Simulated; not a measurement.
# Single-point calculation of LiH

LiH (2 atoms in the cell), computed with DFT PBE, scalar-relativistic, plane waves, PAW, no spin polarisation.

The structure derives from an entry of the Crystallography Open Database. It belongs to a series of runs on one base structure; here: strain -0.080 along x and y, -0.040 along z, atoms carried along. Figures and captions count atoms from 1; the log counts them from 0 in places.

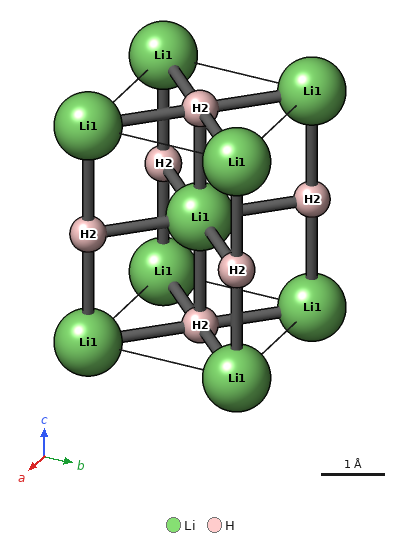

**Figure 1.** The structure as given in the input (ball-and-stick view of the cell 2 times as large as that of the calculation, set on its symmetry axes, seen at an oblique angle; atoms are numbered from 1 in the order of the input). An atom can appear more than once, as a periodic image.

The input:
```yaml
crystal:
  lattice:
    - [0.0, 1.8699, 1.9512]
    - [1.8699, 0.0, 1.9512]
    - [1.8699, 1.8699, 0.0]
  atoms:
    - { symbol: Li, position: [0.0, 0.0, 0.0] }
    - { symbol: H, position: [0.5, 0.5, 0.5] }
basis:
  ecutwfc: 420
kpoints:
  mp_grid: { grid: [10, 10, 10] }
hamiltonian:
  xc: pbe
scf:
  occupations: { method: gaussian, width: 0.05 }
output:
  forces: true
  stress: true
  eigenvalues: true
  write_density: true
  write_potential: true
  elf: true
  volumetric_format: npy
```

Run on 1 thread of Arm Neoverse V1, 24 GiB of memory available, shared host.

Launched with:
```bash
dft run input.yaml --threads 1 --pin off --max-ram 2560MiB --backend cpu --events-out ev --progress --plain --runs-dir out
```

What the program printed:
```
Engine: dft, aarch64-unknown-linux-gnu
Pseudopotentials: kind: paw
Pseudopotential: Li, paw, valence charge 3, recommended cutoff 420 eV (normal), Li.paw
Pseudopotential: H, paw, valence charge 1, recommended cutoff 420 eV (normal), H.paw
Functional definition: PBE
  parameter kappa = 0.804
  parameter beta = 0.06672455060314922
  exchange = pbe_x(kappa = kappa, mu = beta*pi^2/3)
  correlation = pbe_c(beta = beta)
Crystal: 2 atoms, lattice volume = 13.645 Å³
Basis set: ecut = 420 eV, 267 PW (Γ), exchange–correlation on 40×40×36 points (8 copies of the dense FFT grid, shifted against one another)
Bands: 6, of which v1, the nominal top of the filled ones, is band 2 counted from 1 (1 counted from 0)
Symmetry: 16 space group operations
Space group: I4/mmm (ITA 139), of the structure as read, at distance tolerance 2.4e-5 Å
k-points: 102 of 1000
Non-local potential: Li, projectors of the file, l = 0: 3, l = 1: 2, l = 2: 1
Non-local potential: H, projectors of the file, l = 0: 2, l = 1: 1
PAW form: soft (Blöchl's): semilocal exchange-correlation on the pseudo side does not see the compensation charge
PAW one-centre angular grid: Li, 110 points (default); XC on 64 Gauss nodes
PAW one-centre angular grid: H, 110 points (default); XC on 64 Gauss nodes
Initial density: superposition of atomic densities (neutral atoms: chi_scale 0, normalization atom), corrected by the library's trained network
Initial wavefunctions: pseudopotential atomic-orbital guess
Functional: x = pbe(κ = 0.804, μ = 0.2195149727645171), c = pbe(β = 0.06672455060314922)
SCF iter   1: F=—  HF=-221.332524 eV  |F-HF|=—  |Δ(HF+E_count)|=         —  Δρ=1.41e-3  dr2=1.26e-4  ethr=1.77e-3  ⟨swp⟩=4.9  Hψ=4915  notcnv=0
preconditioner: auto → none  [insulator: Δε(μ)=2.284 eV  Ē_g=15.638 eV  σ=0.050 eV  W_gap=1.00  n_scr=0 (ndim 8)  ℏωp=14.2 eV  f_vac=0.000  D(μ)=0.00/eV (n_scr^D=0)  ε∞_Penn≈1.8]
SCF iter   2: F=—  HF=-221.332567 eV  |F-HF|=—  |Δ(HF+E_count)|=   4.35e-5  Δρ=6.14e-4  dr2=2.19e-5  ethr=3.14e-6  ⟨swp⟩=1.4  Hψ=1466  notcnv=0
SCF iter   3: F=—  HF=-221.332592 eV  |F-HF|=—  |Δ(HF+E_count)|=   2.48e-5  Δρ=7.18e-5  dr2=5.04e-7  ethr=5.48e-7  ⟨swp⟩=2.0  Hψ=713  notcnv=0
iter 4 did not close the SCF: its close was put off for the readings that it lacked (scf_convergence_deferred on its scf_iter line)
SCF iter   4: F=-221.332593 eV  HF=-221.332593 eV  |F-HF|=9.84e-9  |Δ(HF+E_count)|=   6.37e-7  Δρ=1.55e-5  dr2=2.16e-8  ethr=1.26e-8  ⟨swp⟩=2.0  Hψ=714  notcnv=0
iter 5 did not close the SCF: its close was put off for the readings that it lacked (scf_convergence_deferred on its scf_iter line)
SCF iter   5: F=-221.332593 eV  HF=-221.332593 eV  |F-HF|=3.04e-11  |Δ(HF+E_count)|=   6.33e-9  Δρ=7.18e-7  dr2=2.88e-11  ethr=5.40e-10  ⟨swp⟩=1.2  Hψ=634  notcnv=0
SCF iter   6: F=-221.332593 eV  HF=-221.332593 eV  |F-HF|=8.53e-14  |Δ(HF+E_count)|=  4.57e-11  Δρ=4.21e-8  dr2=8.18e-14  ethr=1.00e-12  ⟨swp⟩=3.0  Hψ=1978  notcnv=0
SCF 1 converged in 6 iterations: F = -221.332593 eV  dr2 = 8.18e-14
  greatest PAW one-centre occupation: 1.000 electrons in one spin orbital (limit 2), on the Li atom at site 0 (counted from 0), in its partial waves of l = 0
```

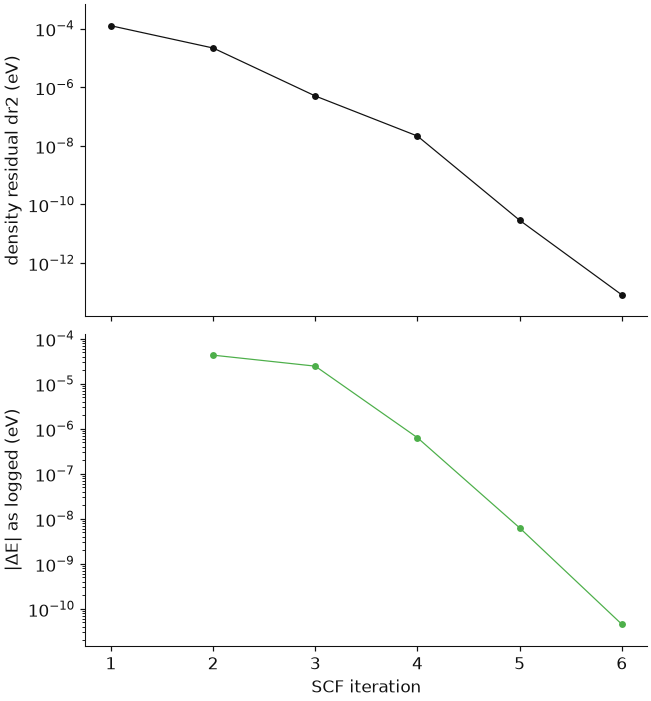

**Figure 2.** Convergence of the self-consistent field: density residual dr2 and size of the energy change against the SCF iteration. The residual falls at every step.

```
SCF converged after 6 iterations
Free energy (F): -221.332593 eV
Harris-Foulkes:  -221.332593 eV  (|F-HF|=8.53e-14)
Internal energy: -221.332593 eV  (E = F + TS)
E sigma→0 (E₀):  -221.332593 eV
Fermi energy:    2.968215 eV
--- Per-component energies (eV) ---
  E_band       = -86.848135
  E_kinetic    = 37.477764
  E_local      = -118.441188  (includes V_loc(G=0)·N_el)
  E_nonlocal   = -31.537606
  E_hartree    = 32.964587
  E_xc         = -20.786860
  E_vxc        = -26.865585  (∫ρ·V_xc dr)
  E_paw        = -21.614735  (= ΣΔE_a)
  E_vpaw       = -13.409394  (= ΣTr[D̂ρ^β])
  E_aug_tail   = -0.001299  (compensation charges beyond the density's cutoff)
  E_ewald      = -99.393256
  E_smearing   = -0.000000  (= −TS)
  E_closure    = 0.000000  (closes the sum)
  Σ components = -221.332593   (vs F -221.332593, Δ=0.00e0)
--- Forces (eV/Å), atoms counted from 1 ---
  atom   1  Li     0.00000000     0.00000000    -0.00000000
  atom   2  H      0.00000000    -0.00000000    -0.00000000
  max |Σ_I F_I| component: 9.89e-31 eV/Å
--- Stress (GPa, compression-positive) ---
        9.665328      -0.000000       0.000000
       -0.000000       9.665328       0.000000
        0.000000       0.000000       4.651954
  P = ⅓ Tr σ = 7.9942 GPa (79.942 kbar)
--- Band table (eV; the first three rows and the last of 102) ---
  k-point 0: bands = ["-42.4651", "-4.3805", "20.0018", "21.2345", "21.2345", "21.6248"]
  k-point 1: bands = ["-42.4569", "-4.1964", "18.0061", "20.4427", "20.8726", "20.9612"]
  k-point 2: bands = ["-42.4354", "-3.6562", "14.1995", "19.0078", "20.1433", "20.3029"]
  k-point 101: bands = ["-42.3620", "1.4628", "4.1186", "13.8690", "13.8690", "17.2361"]
```

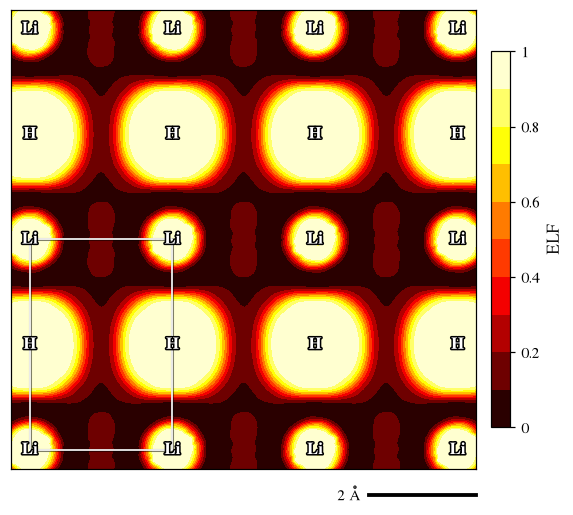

**Figure 3.** ELF on the (100) plane of the conventional cell. Li–H (1.95 Å): the ELF climbs to about 1 towards the hydrogen, as it does in any bond to H. The strong features right at Li lie inside the PAW spheres (semicore, d or f shells) and say nothing about bonding. The plotted fields are those of the smooth pseudo-waves, so they aren't physical inside the PAW spheres.

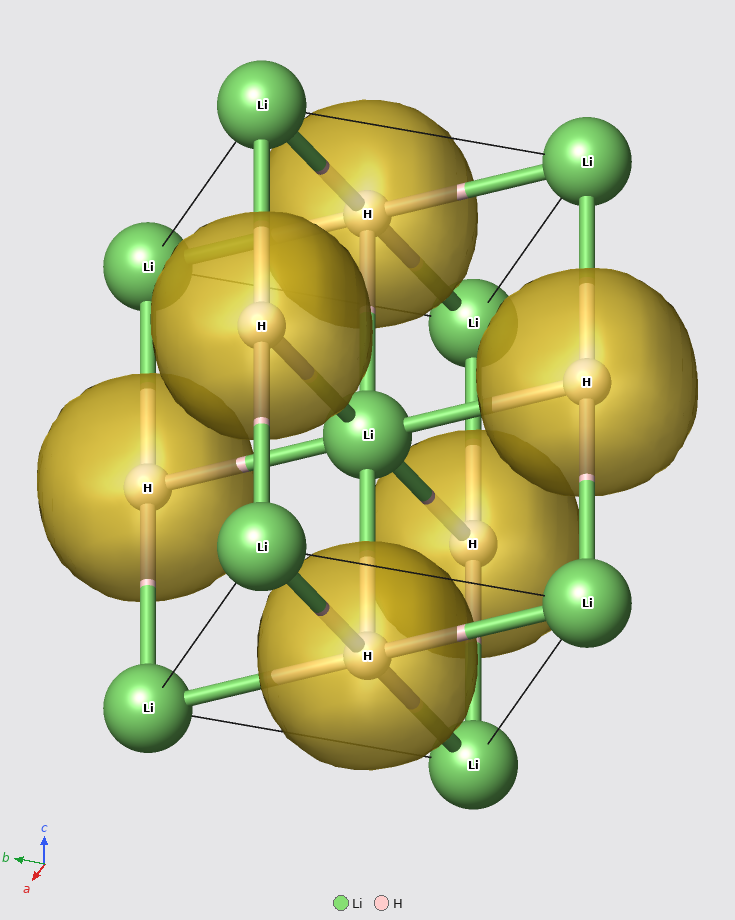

**Figure 4.** Isosurface of the ELF at 0.8 (yellow), seen at an oblique angle. Core shells and regions of very low density are left out. Sticks mark near contacts. The outline is the cell set on symmetry axes. Along the contacts the grid gives the following. Li–H (1.87 Å): the ELF climbs to about 1 towards the hydrogen. Li–H (1.95 Å): the ELF climbs to about 1 towards the hydrogen.

Results in brief:

| quantity | value |
| --- | --- |
| outcome | converged |
| space group (tolerance 0.01 Å) | I4/mmm (139) |
| electrons treated | 4 |
| free energy | −221.3326 eV |
| Fermi energy | 2.968 eV |
| gap on the k-point mesh | 2.30 eV |
| pressure | 7.99 GPa |
| largest force (length of the vector) | under 0.001 eV/Å |
| wall time | 1.3 s |
| peak memory | 0.25 GiB |
